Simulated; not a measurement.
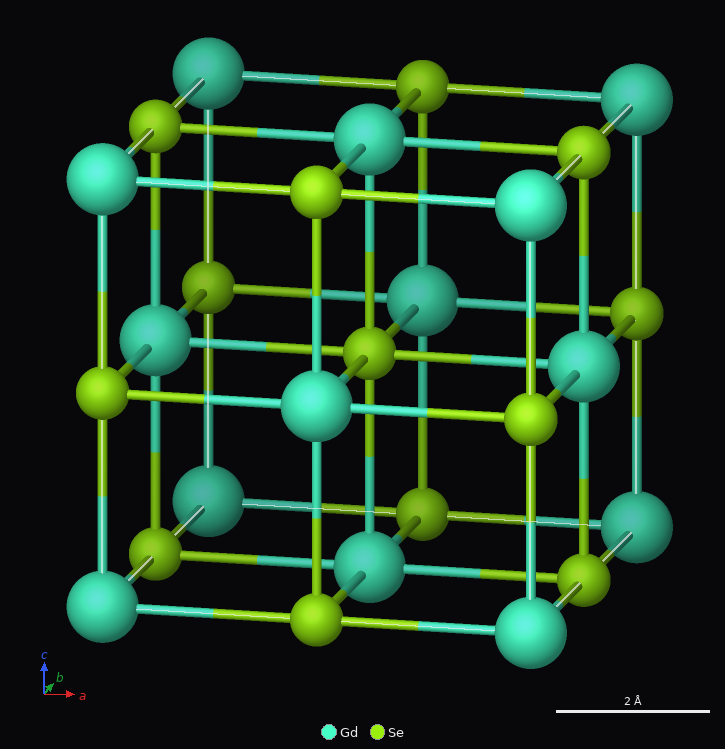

The image is a ball-and-stick drawing of a crystal, viewed slightly off an axis. One conventional unit cell is framed, with atoms on its boundary repeated. Cell: a = 5.78 Å, b = 5.78 Å, c = 5.78 Å, α = 90.00°, β = 90.00°, γ = 90.00°.

Note that this is a structure as deposited in the Crystallography Open Database, scaled to 100.6 % of the listed volume, and that it hasn't been relaxed. The program was used for an electronic-structure calculation on it.

What can be read from this drawing?

Answer. The material is GdSe. It belongs to space group Fm-3m (No. 225) and has a face-centred cubic lattice. It belongs to the family called rock salt (NaCl type). The cell comprises 4 formula units: 4 Gd, 4 Se. Each Gd atom is coordinated by six Se in an octahedral arrangement at about 2.9 Å. The Se atoms are each bonded to six Gd in an octahedral arrangement at about 2.9 Å. The bonds build a three-dimensional framework.

Setup: unnamed code, DFT, PAW plane waves, PBE; plane-wave cutoff 420 eV, k-points about 0.31 Å⁻¹ apart, Fermi-Dirac smearing of 0.015 eV, collinear spins.

Which atoms carry magnetic moments in this run, and how do they order?

Answer. The state reached is antiferromagnetic. Sizes: Gd 6.8 μB; net moment 0.0 μB in the run's cell of 4 atoms.

Does it come out as a metal, or with a gap?

Answer. No gap: in this calculation bands cross the Fermi level.

State the Bader charges by element.

Answer. Gd +1.47 e; Se -1.47 e.

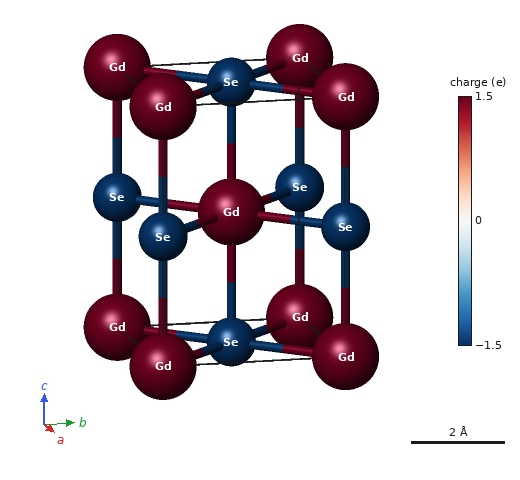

The atoms coloured by those charges. The run's cell of 4 atoms is drawn in a reduced setting, so axes and origin can differ from the first picture.

Is this the optimised geometry for these settings?

Answer. No. All forces vanish to within 0.01 eV/Å. The pressure is 2.7 GPa, so the cell would expand.

The run behind this (4 atoms in its input) took 3 min of wall time on one thread of Intel Xeon Platinum 8375C (Ice Lake). Launch command: `dft run input.yaml --threads 1 --pin off --max-ram 2560MiB --backend cpu --events-out ev --progress --plain --runs-dir out`. The host was shared, and the program was a development build.
